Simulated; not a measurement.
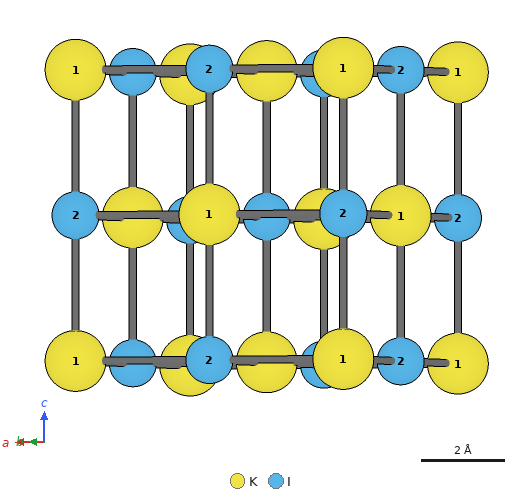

The starting point is a symmetric starting cell of KI. A ball-and-stick model of the conventional cell (4 times the calculation's cell), seen from a free direction. Lengths and directions refer to the drawn axes.

These are results of DFT PBEsol, scalar-relativistic, plane waves, PAW, not measurements. (plane-wave cutoff 420 eV; k-point mesh 6 × 6 × 6; occupations gaussian; smearing width 0.02 eV; no spin polarisation)

The variant: All lengths are scaled by +3.5 % (volume +10.9 %), the atoms keeping their fractional coordinates. No relaxation follows. The starting cell wasn't computed here and needn't be at equilibrium, so the pressure needn't be due to the change alone.

Q: What does the calculation give for the changed structure?

A: Among the bonded contacts that change: I–K 3.525 → 3.649 Å. The space group stays Fm-3m (No. 225). The pressure is −1.1 GPa (not all of it need come from the change, since the unchanged cell can be under pressure at this level too). All forces vanish by symmetry.

The changed structure in the same view:

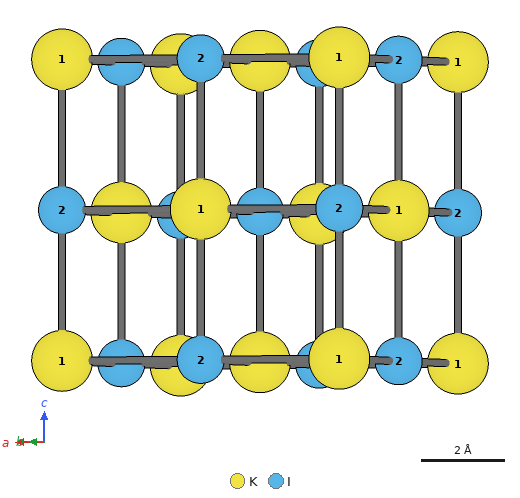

Cost: the PBEsol single point behind this (2 atoms in its input) took 4.4 s of wall time on one thread (processor not recorded). Command: `dft run input.yaml --threads 1 --pin off --max-ram 1331MiB --backend cpu --events-out ev --progress --plain --runs-dir out`. The program was a development build.
